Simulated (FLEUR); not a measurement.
## Energy of GaN along an even scaling of the cell

System: GaN (P6₃mc, 4 atoms in the cell).
Method: Kohn-Sham DFT of a periodic cell, r2SCAN, all-electron, no spin polarisation (FLEUR MaX-R8.1 (later development tree)).

The 5 runs differ only in the geometry, by an even scaling of the cell at fixed fractional positions. The structure derives from an entry of the Crystallography Open Database.

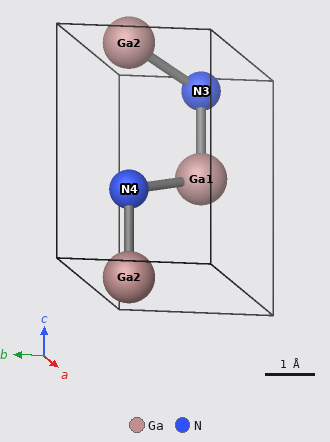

Figure 1. The structure of run 3 (ball-and-stick view of the cell of the calculation, seen at an oblique angle; atoms are numbered from 1 in the order of the input).

## Input of run 3
```
<?xml version="1.0" encoding="UTF-8" standalone="no"?>
<fleurInput fleurInputVersion="0.39">
   <comment>
      GaN                                                                                                 
   </comment>
   <calculationSetup>
      <cutoffs Kmax="5.27" Gmax="16.3" GmaxXC="16.3" numbands="0"/>
      <scfLoop itmax="60" minDistance="0.00001" maxIterBroyd="15" imix="Anderson" alpha="0.05" precondParam="0.0" spinf="2.0" sdNocoIR="T"/>
      <coreElectrons ctail="F" frcor="F" kcrel="0" coretail_lmax="0"/>
      <xcFunctional name="LibXC" relativisticCorrections="F">
         <LibXCName exchange="mgga_x_r2scan" correlation="mgga_c_r2scan"/>
         <AuxGGA exchange="117" correlation="130"/>
      </xcFunctional>
      <magnetism jspins="1"/>
      <soc l_soc="F" theta="0.0" phi="0.0" spav="F"/>
      <expertModes spex="0" secvar="F"/>
      <geometryOptimization l_f="F" forcealpha="1.0" forcemix="BFGS" epsdisp="0.00001" epsforce="0.00001"/>
      <ldaU l_linMix="F" mixParam="0.05" spinf="1.0"/>
   </calculationSetup>
   <cell>
      <bzIntegration valenceElectrons="52.0" mode="hist" fermiSmearingEnergy="0.00183747">
         <kPointListSelection listName="default-1"/>
         <!-- k-points included here -->
         <xi:include xmlns:xi="http://www.w3.org/2001/XInclude" href="kpts.xml"> </xi:include>
      </bzIntegration>
      <!-- symmetry operations included here -->
      <xi:include xmlns:xi="http://www.w3.org/2001/XInclude" href="sym.xml"> </xi:include>
      <bulkLattice scale="1.0000000000">
         <bravaisMatrix>
            <row-1>    6.0093290762280001     0.0000000000000000     0.0000000000000000</row-1>
            <row-2>   -3.0046645381140000     5.2042316396486976     0.0000000000000000</row-2>
            <row-3>    0.0000000000000000     0.0000000000000000     9.7623251596836003</row-3>
         </bravaisMatrix>
      </bulkLattice>
   </cell>
   <atomSpecies>
      <species name="Gallium (Ga)" element="Ga" atomicNumber="31">
         <mtSphere radius="1.86" gridPoints="635" logIncrement="0.019"/>
         <atomicCutoffs lmax="8" lnonsphr="6"/>
         <electronConfig flipSpins="F">
            <coreConfig>(1s1/2) (2s1/2) (2p1/2) (2p3/2)</coreConfig>
            <valenceConfig>(3s1/2) (3p1/2) (3p3/2) (4s1/2) (3d3/2) (3d5/2) (4p1/2) (4p3/2)</valenceConfig>
            <stateOccupation state="(4p1/2)" spinUp="0.166667" spinDown="0.166667"/>
            <stateOccupation state="(4p3/2)" spinUp="0.333333" spinDown="0.333333"/>
         </electronConfig>
         <energyParameters s="4" p="4" d="3" f="4"/>
         <lo type="SCLO" l="0" n="3" eDeriv="0"/>
         <lo type="SCLO" l="1" n="3" eDeriv="0"/>
         <lo type="SCLO" l="1" n="3" eDeriv="1"/>
         <lo type="HELO" l="2" n="4" eDeriv="0"/>
         <lo type="HELO" l="2" n="4" eDeriv="1"/>
         <lo type="SCLO" l="3" n="4" eDeriv="2"/>
      </species>
      <species name="Nitrogen (N)" element="N" atomicNumber="7">
         <mtSphere radius="1.42" gridPoints="487" logIncrement="0.021"/>
         <atomicCutoffs lmax="8" lnonsphr="6"/>
         <electronConfig flipSpins="F">
            <coreConfig>(1s1/2)</coreConfig>
            <valenceConfig>(2s1/2) (2p1/2) (2p3/2)</valenceConfig>
            <stateOccupation state="(2p1/2)" spinUp="0.500000" spinDown="0.500000"/>
            <stateOccupation state="(2p3/2)" spinUp="1.000000" spinDown="1.000000"/>
         </electronConfig>
         <energyParameters s="2" p="2" d="3" f="4"/>
         <lo type="SCLO" l="0" n="2" eDeriv="2"/>
         <lo type="SCLO" l="1" n="2" eDeriv="2"/>
         <lo type="SCLO" l="2" n="3" eDeriv="2"/>
      </species>
   </atomSpecies>
   <atomGroups>
      <atomGroup species="Gallium (Ga)">
         <relPos label="                   1">-1.000/3.000 1.000/3.000 1.000/2.000</relPos>
         <relPos label="                   2">1.000/3.000 -1.000/3.000 .0000000000</relPos>
         <force calculate="T" relaxXYZ="TTT"/>
      </atomGroup>
      <atomGroup species="Nitrogen (N)">
         <relPos label="                   3">-1.000/3.000 1.000/3.000 -1.000/8.000</relPos>
         <relPos label="                   4">1.000/3.000 -1.000/3.000 3.000/8.000</relPos>
         <force calculate="T" relaxXYZ="TTT"/>
      </atomGroup>
   </atomGroups>
   <output dos="F" band="F" slice="F">
      <checks vchk="F" cdinf="F"/>
      <bandDOS minEnergy="-.5*Htr" maxEnergy="0.5*Htr" sigma="0.015" storeEVData="T"/>
      <vacuumDOS vacdos="F" integ="F" star="F" nstars="0" locx1="0.0" locy1="0.0" locx2="0.0" locy2="0.0" nstm="0" tworkf="0.0"/>
      <unfoldingBand unfoldBand="F" supercellX="1" supercellY="1" supercellZ="1"/>
      <plotting iplot="0" polar="F">
         <plot TwoD="T" vec1="  1.0  0.0  0.0" vec2="  0.0  1.0  0.0" vec3="  0.0  0.0  1.0" zero="  0.0  0.0  0.0" file="plot"/>
      </plotting>
      <chargeDensitySlicing numkpt="0" minEigenval="0.0" maxEigenval="0.0" nnne="0" pallst="F"/>
      <specialOutput eonly="F"/>
      <moessbauerParams electricFieldGradient="T" isomerShift="T" coreHyperfine="T" valenceHyperfine="T"/>
      <magneticCircularDichroism mcd="F" energyLo="-10.0" energyUp="0.0"/>
   </output>
  <!-- We include the file relax.xml here to enable relaxations (see documentation) -->
  <xi:include xmlns:xi="http://www.w3.org/2001/XInclude" href="relax.xml"> <xi:fallback/> </xi:include>
</fleurInput>
```

Command:
```bash
inpgen -f crystal.txt -profile fastHighL; fleur_MPI
```

Run 2 has the same physical settings and fractional positions; its lattice vectors (Å) are:
```
   3.137022    0.000000    0.000000
  -1.568511    2.716741    0.000000
   0.000000    0.000000    5.096181
```

## Results, with one run withheld

| run | volume per atom (Å³) | free energy per atom, from the lowest run given (meV) | gap on the mesh (eV) |
| --- | --- | --- | --- |
| 1 | 10.632 | 33.50 | 2.84 |
| 2 | 10.858 | ? | ? |
| 3 | 11.310 | 0.00 | 2.41 |
| 4 | 11.763 | 7.33 | 2.13 |
| 5 | 11.989 | 18.22 | 1.99 |

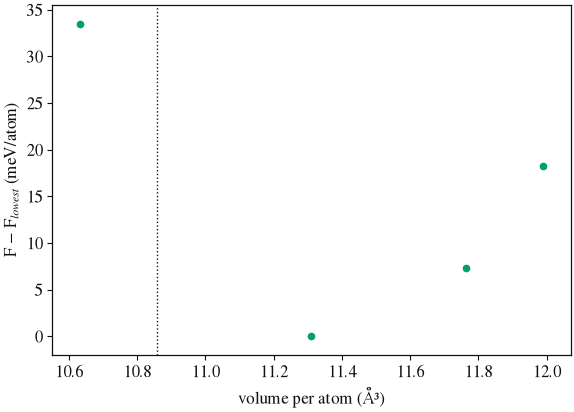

Figure 2. Free energy per atom of the runs given; the dotted line marks run 2.

Fit the runs given and predict run 2.

A quadratic polynomial in V^(−2/3) (the Birch–Murnaghan form), fitted to the 4 runs given, misses them by at most 0.01 meV per atom. With x = V^(−2/3) − 0.19738 Å⁻², it reads F = −0.21523 − 234.79 x + 4.033e+05 x² (meV per atom). At run 2 it gives 15.59 meV per atom, and the run itself gives 15.62. The fit has its minimum at 11.379 Å³ per atom, where V d²F/dV² gives 197 GPa. Cell shape and fractional positions are held, so this is the stiffness under even scaling; the relaxed bulk modulus wasn't computed. The gap on the mesh goes, without turning, from 2.84 eV in run 1 to 1.99 eV in run 5; run 2 has 2.70 eV. These are gaps of this functional on this mesh, which can miss the band edges; they aren't the measured gap.

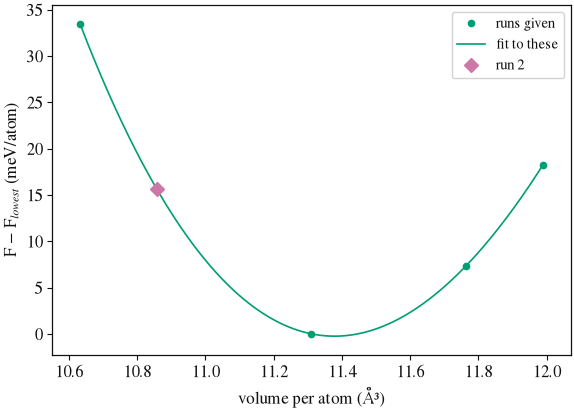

Figure 3. The fit and the withheld run.

## End of the output (run 2)
```
[...]
The functional 'Perdew, Burke & Ernzerhof' is a correlation functional, it belongs to the 'GGA' family and is defined in the reference(s):
[1] J. P. Perdew, K. Burke, and M. Ernzerhof.,  Phys. Rev. Lett. 77, 3865 (1996)
[2] J. P. Perdew, K. Burke, and M. Ernzerhof.,  Phys. Rev. Lett. 78, 1396 (1997)
 Using same functional for VXC and EXC

 Iteration:    15   Distance:       0.00009691 me/bohr^3
The functional 'Hammer, Hansen, and Norskov' is an exchange functional, it belongs to the 'GGA' family and is defined in the reference(s):
[1] B. Hammer, L. B. Hansen, and J. K. Nørskov.,  Phys. Rev. B 59, 7413 (1999)
The functional 'Perdew, Burke & Ernzerhof' is a correlation functional, it belongs to the 'GGA' family and is defined in the reference(s):
[1] J. P. Perdew, K. Burke, and M. Ernzerhof.,  Phys. Rev. Lett. 77, 3865 (1996)
[2] J. P. Perdew, K. Burke, and M. Ernzerhof.,  Phys. Rev. Lett. 78, 1396 (1997)
 Using same functional for VXC and EXC

 Iteration:    16   Distance:       0.00001607 me/bohr^3
The functional 'Hammer, Hansen, and Norskov' is an exchange functional, it belongs to the 'GGA' family and is defined in the reference(s):
[1] B. Hammer, L. B. Hansen, and J. K. Nørskov.,  Phys. Rev. B 59, 7413 (1999)
The functional 'Perdew, Burke & Ernzerhof' is a correlation functional, it belongs to the 'GGA' family and is defined in the reference(s):
[1] J. P. Perdew, K. Burke, and M. Ernzerhof.,  Phys. Rev. Lett. 77, 3865 (1996)
[2] J. P. Perdew, K. Burke, and M. Ernzerhof.,  Phys. Rev. Lett. 78, 1396 (1997)
 Using same functional for VXC and EXC

 Iteration:    17   Distance:       0.00001457 me/bohr^3
The functional 'Hammer, Hansen, and Norskov' is an exchange functional, it belongs to the 'GGA' family and is defined in the reference(s):
[1] B. Hammer, L. B. Hansen, and J. K. Nørskov.,  Phys. Rev. B 59, 7413 (1999)
The functional 'Perdew, Burke & Ernzerhof' is a correlation functional, it belongs to the 'GGA' family and is defined in the reference(s):
[1] J. P. Perdew, K. Burke, and M. Ernzerhof.,  Phys. Rev. Lett. 77, 3865 (1996)
[2] J. P. Perdew, K. Burke, and M. Ernzerhof.,  Phys. Rev. Lett. 78, 1396 (1997)
 Using same functional for VXC and EXC

 Iteration:    18   Distance:       0.00000567 me/bohr^3

 ********************************************************************
 Run finished successfully
 Stop message:
   all done
 ********************************************************************
```

Timing: 5 timed runs behind this (r2SCAN equation of state; inputs of 4 atoms) took 7 to 12 min of wall time each (median 11 min), on one thread of Arm Neoverse V1. The hosts were shared with other jobs.
